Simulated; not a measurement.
# GaAs: 5 runs along one coordinate

System: GaAs (I-4m2, 2 atoms in the cell).
Method: DFT r2SCAN, scalar-relativistic, plane waves, PAW, no spin polarisation.

The 5 runs differ only in the geometry, by a strain of the cell at fixed fractional positions. Against run 3, the strain is εzz = η. The structure derives from an entry of the Crystallography Open Database.

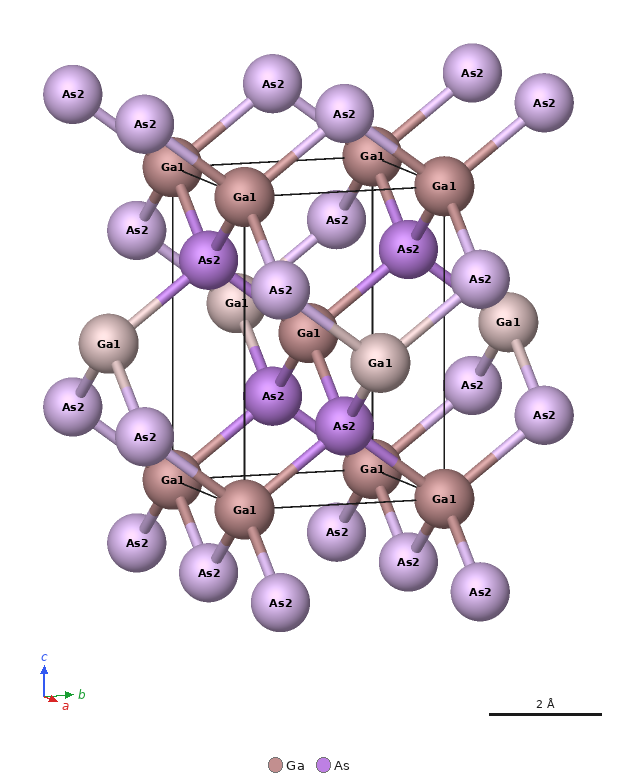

Figure 1. The structure of run 3 (ball-and-stick view of the cell 2 times as large as that of the calculation, set on its symmetry axes, seen slightly off an axis; neighbours outside the cell are drawn fainter; atoms are numbered from 1 in the order of the input).

### Input of run 3
```yaml
crystal:
  lattice:
    - [0.0, 2.6855075, 2.82685]
    - [2.6855075, 0.0, 2.82685]
    - [2.6855075, 2.6855075, 0.0]
  atoms:
    - { symbol: Ga, position: [0.0, 0.0, 0.0] }
    - { symbol: As, position: [0.75, 0.75, 0.75] }
basis:
  ecutwfc: 500
kpoints:
  mp_grid: { grid: [8, 8, 8] }
hamiltonian:
  xc: r2scan
scf:
  occupations: { method: gaussian, width: 0.05 }
output:
  forces: true
  stress: true
  eigenvalues: true
```

Lattice vectors (Å) and fractional positions of run 3:
```
   0.000000    2.685507    2.826850
   2.685507    0.000000    2.826850
   2.685507    2.685507    0.000000
Ga  0.000000  0.000000  0.000000
As  0.750000  0.750000  0.750000
```

Run 2 differs from it as follows:
```diff
-    - [0.0, 2.6855075, 2.82685]
-    - [2.6855075, 0.0, 2.82685]
+    - [0.0, 2.6855075, 2.75617875]
+    - [2.6855075, 0.0, 2.75617875]
```

### Results, with one run withheld

```csv
run,strain parameter η (%),"free energy per atom, from the lowest run given (meV)",pressure (GPa),gap on the mesh (eV)
1,−5.0000,97.64,16.74,1.44
2,−2.5000,?,?,?
3,0.0000,21.15,10.09,1.32
4,2.5000,4.11,7.31,1.24
5,5.0000,0.00,4.86,1.08
```

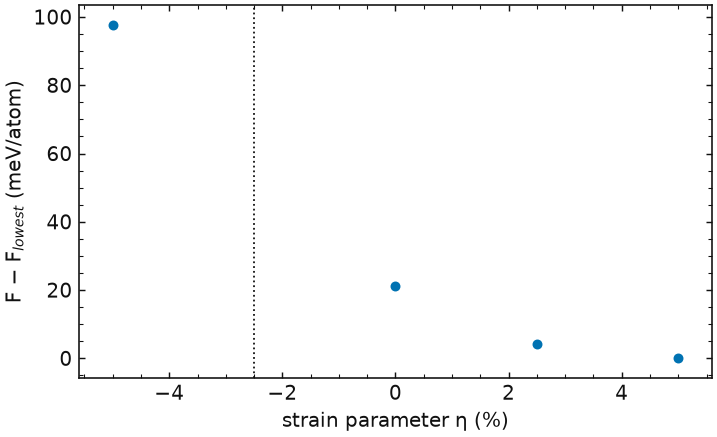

Figure 2. Free energy per atom of the runs given; the dotted line marks run 2.

What should run 2 give?

A quadratic polynomial in the coordinate, fitted to the 4 runs given, misses them by at most 0.26 meV per atom. With x = η − 0.6250, it reads F = 15.683 − 8.3756 x + 1.1002 x² (meV per atom). At run 2 it gives 52.60 meV per atom, and the run itself gives 52.04. The fit has its minimum at η = 4.4314 %. The gap on the mesh goes, without turning, from 1.44 eV in run 1 to 1.08 eV in run 5; run 2 has 1.38 eV. These are gaps of this functional on this mesh, which can miss the band edges; they aren't the measured gap.

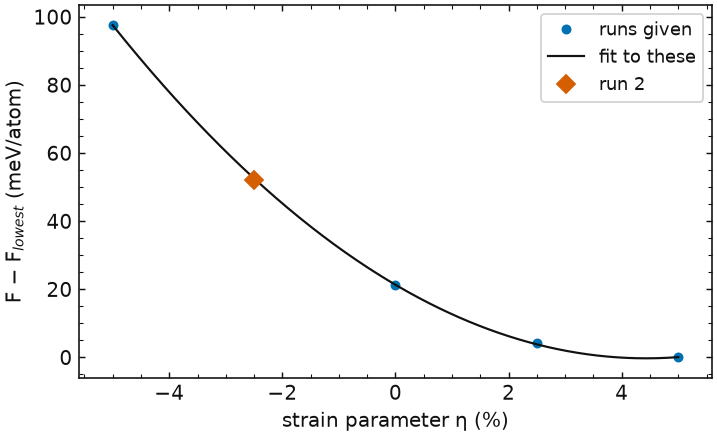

Figure 3. The fit and the withheld run.

### Output, shortened to warnings, some set-up lines, iterations and results (run 2)
```
Basis set: ecut = 500 eV, 975 PW (Γ), exchange–correlation on 120×120×120 points (64 copies of the dense FFT grid, shifted against one another)
Symmetry: 8 space group operations
k-points: 59 of 512 (time reversal used)
Initial density: superposition of atomic densities (neutral atoms: chi_scale 0, normalization atom), corrected by the library's trained network
[...]
SCF iter   1: F=—  HF=-8655.523754 eV  |F-HF|=—  |Δ(HF+E_count)|=         —  Δρ=8.11e-3  dr2=1.06e-2  dr2_τ=7.49e-3  ethr=1.77e-3  ⟨swp⟩=5.4  Hψ=5185  notcnv=0
SCF iter   2: F=—  HF=-8655.541532 eV  |F-HF|=—  |Δ(HF+E_count)|=   1.78e-2  Δρ=1.75e-3  dr2=1.44e-3  dr2_τ=4.09e-5  ethr=3.78e-5  ⟨swp⟩=2.0  Hψ=2596  notcnv=0
SCF iter   3: F=—  HF=-8655.540953 eV  |F-HF|=—  |Δ(HF+E_count)|=   5.79e-4  Δρ=1.54e-3  dr2=3.37e-4  dr2_τ=2.91e-6  ethr=5.13e-6  ⟨swp⟩=2.0  Hψ=1770  notcnv=0
SCF iter   4: F=—  HF=-8655.541166 eV  |F-HF|=—  |Δ(HF+E_count)|=   2.13e-4  Δρ=2.47e-4  dr2=1.09e-5  dr2_τ=4.37e-7  ethr=1.20e-6  ⟨swp⟩=3.0  Hψ=1958  notcnv=0
SCF iter   5: F=—  HF=-8655.541161 eV  |F-HF|=—  |Δ(HF+E_count)|=   4.93e-6  Δρ=6.18e-5  dr2=1.91e-6  dr2_τ=1.01e-8  ethr=3.88e-8  ⟨swp⟩=2.0  Hψ=1888  notcnv=0
SCF iter   6: F=—  HF=-8655.541161 eV  |F-HF|=—  |Δ(HF+E_count)|=   3.97e-7  Δρ=4.16e-5  dr2=9.92e-7  dr2_τ=8.41e-9  ethr=6.83e-9  ⟨swp⟩=2.8  Hψ=1870  notcnv=0
SCF iter   7: F=—  HF=-8655.541161 eV  |F-HF|=—  |Δ(HF+E_count)|=   1.74e-7  Δρ=1.58e-5  dr2=1.38e-7  dr2_τ=1.82e-10  ethr=3.54e-9  ⟨swp⟩=2.0  Hψ=1232  notcnv=0
SCF iter   8: F=-8655.541161 eV  HF=-8655.541161 eV  |F-HF|=3.41e-9  |Δ(HF+E_count)|=   3.22e-8  Δρ=3.13e-6  dr2=5.37e-9  dr2_τ=8.98e-12  ethr=3.57e-10  ⟨swp⟩=4.2  Hψ=3537  …
SCF 1 converged in 8 iterations: F = -8655.541161 eV  dr2 = 5.37e-9
SCF converged after 8 iterations
Free energy (F): -8655.541161 eV
Harris-Foulkes:  -8655.541161 eV  (|F-HF|=3.41e-9)
Internal energy: -8655.541161 eV  (E = F + TS)
E sigma→0 (E₀):  -8655.541161 eV
Fermi energy:    10.560517 eV
--- Per-component energies (eV) ---
  E_band       = -287.018542
  E_kinetic    = 222.674638
  E_local      = -3729.465166  (includes V_loc(G=0)·N_el)
  E_nonlocal   = -243.331417
  E_hartree    = 1903.023943
  E_xc         = -138.886817
  E_vxc        = -147.089941  (∫ρ·V_xc dr)
  E_paw        = -3850.882946  (= ΣΔE_a)
  E_vpaw       = -203.470008  (= ΣTr[D̂ρ^β])
  E_aug_tail   = -0.000054  (compensation charges beyond the density's cutoff)
  E_vtau       = 7.615378  (kinetic-family band-sum trace: ∫τ·v_τ [+ j·A + Jᵃ·Aᵃ] dr)
  E_ewald      = -2816.562864
  E_core_change = -2.110478  (= ΣΔE_core)
  E_smearing   = -0.000000  (= −TS)
  E_closure    = -0.000000  (closes the sum)
  Σ components = -8655.541161   (vs F -8655.541161, Δ=0.00e0)
--- Forces (eV/Å), atoms counted from 1 ---
  atom   1  Ga    -0.00000000     0.00000000     0.00000000
  atom   2  As     0.00000000     0.00000000     0.00000000
  max |Σ_I F_I| component: 1.05e-16 eV/Å
--- Stress (GPa, compression-positive) ---
       13.840691      -0.000000       0.000000
       -0.000000      13.840691       0.000000
       -0.000000       0.000000      11.976818
  P = ⅓ Tr σ = 13.2194 GPa (132.194 kbar)
```

Time and hardware: 4 timed runs behind this (r2SCAN single point; inputs of 2 atoms) needed 5.6 to 11 s of wall time each, on one thread (processor not recorded). The program was a development build.
